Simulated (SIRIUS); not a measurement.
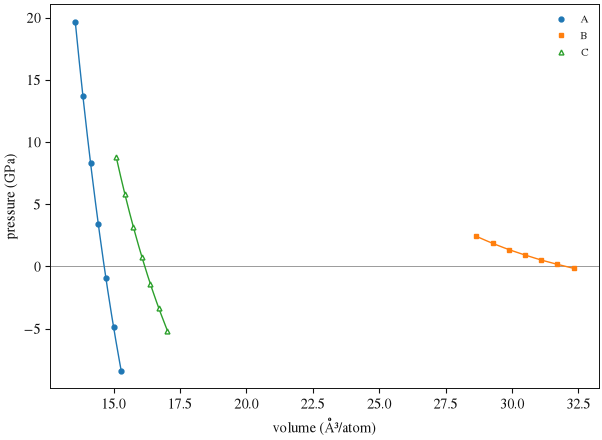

The figure shows the pressure against volume, with one curve for each compound, for RbCl, TiAl and TiRu (all in space group Pm-3m (No. 221)). The labels are replaced by letters.

How it was computed, with SIRIUS 7.10.0: plane-wave DFT, no spin polarisation; energies at scaled volumes of the given cell, shape and fractions fixed, counted from the fit's minimum, third-order Birch-Murnaghan fit. Level: PBE.

- occupations: Fermi–Dirac
- smearing width: 0.05 eV
- potentials: dojo sr pbe 0.4.1 standard

> Which letter stands for which compound?

A: TiRu; B: RbCl; C: TiAl.

Time and hardware: 3 timed runs behind this (PBE equation of state; inputs of 2 atoms) took 3.3 to 5.4 min of wall time each, on one thread of Arm Neoverse V1 or Arm Neoverse V2. The hosts were shared with other jobs, which can slow a run.
